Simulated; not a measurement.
System: Al$_{3}$Pt$_{5}$.

Input file:

```
crystal:
  lattice:
    - [5.4128720589, 0.0, 0.0]
    - [0.0, 10.7520268533, 0.0]
    - [0.0, 0.0, 3.9558893897]
  atoms:
    - { symbol: Al, position: [0.1859438048, 0.6395646164, 0.5] }
    - { symbol: Al, position: [0.8140561952, 0.3604353836, 0.5] }
    - { symbol: Al, position: [0.6859438048, 0.8604353836, 0.5] }
    - { symbol: Al, position: [0.3140561952, 0.1395646164, 0.5] }
    - { symbol: Al, position: [0.5, 0.5, 0.0] }
    - { symbol: Al, position: [0.0, 0.0, 0.0] }
    - { symbol: Pt, position: [0.2912269436, 0.39210555, 0.5] }
    - { symbol: Pt, position: [0.7087730564, 0.60789445, 0.5] }
    - { symbol: Pt, position: [0.7912269436, 0.10789445, 0.5] }
    - { symbol: Pt, position: [0.2087730564, 0.89210555, 0.5] }
    - { symbol: Pt, position: [0.4351742576, 0.7334215685, 0.0] }
    - { symbol: Pt, position: [0.5648257424, 0.2665784315, 0.0] }
    - { symbol: Pt, position: [0.9351742576, 0.7665784315, 0.0] }
    - { symbol: Pt, position: [0.0648257424, 0.2334215685, 0.0] }
    - { symbol: Pt, position: [0.5, 0.0, 0.0] }
    - { symbol: Pt, position: [0.0, 0.5, 0.0] }
basis:
  ecutwfc: 420
kpoints:
  mp_grid: { grid: [8, 4, 10] }
  band_path:
    path:
      - [[0.0, 0.0, 0.0], [0.5, 0.0, 0.0], [0.5, 0.5, 0.0], [0.0, 0.5, 0.0], [0.0, 0.0, 0.0], [0.0, 0.0, 0.5], [0.5, 0.0, 0.5], [0.5, 0.5, 0.5], [0.0, 0.5, 0.5], [0.0, 0.0, 0.5]]
      - [[0.5, 0.0, 0.0], [0.5, 0.0, 0.5]]
      - [[0.0, 0.5, 0.0], [0.0, 0.5, 0.5]]
      - [[0.5, 0.5, 0.0], [0.5, 0.5, 0.5]]
    npoints: 10
hamiltonian:
  xc: pbesol
scf:
  occupations: { method: gaussian, width: 0.1 }
  n_extra_bands: 40
output:
  forces: true
  stress: true
  eigenvalues: true
  populations: true
  dos: { projected: true, de: 0.02, nscf_kmesh: { grid: [12, 6, 15] } }
  bader: false
  write_density: true
  write_potential: true
  elf: true
  volumetric_format: npy
```

Launched as:

```sh
dft run input.yaml --threads 8 --pin off --max-ram 22528MiB --backend cpu --events-out ev --progress --plain --runs-dir out
```

Below, planes, directions and counts refer to the conventional cell (a = 5.41 Å, b = 10.75 Å, c = 3.96 Å, α = 90.00°, β = 90.00°, γ = 90.00°).

Space group Pbam; a cell that goes back to a database of computed crystals (as listed there, or changed since), not necessarily the ambient phase.

All numbers below come from DFT PBEsol, scalar-relativistic, plane waves, PAW.

### What can the converged valence pseudo-density and electron localisation function tell about the bonding?

Al–Pt (2.61 Å): the density is about 0.4 e/Å³ at the midpoint; the ELF is about 0.45 at the midpoint.
Al–Pt (2.72 Å): ρ at the midpoint is about 0.33 e/Å³; the ELF is about 0.40 at the midpoint.

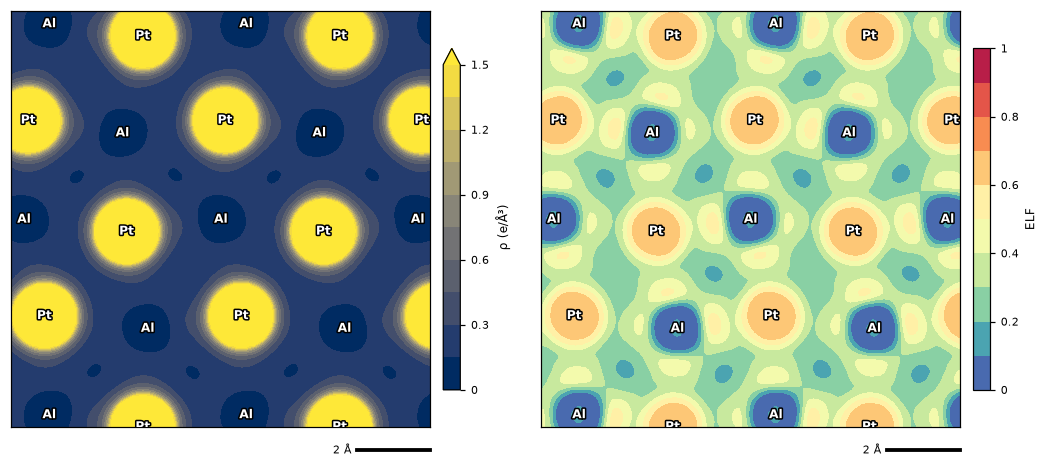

Computed valence pseudo-density and electron localisation function on the (001) plane of the conventional cell, in this order. 

The density is the valence pseudo-density of a PAW calculation; it isn't the true density close to the nuclei.

The PBEsol single point behind this (16 atoms in its input) took 2.3 min on 8 threads of Arm Neoverse V1, with a peak memory of 4.5 GiB. The host was shared, so the time is rough. The program was a development build.
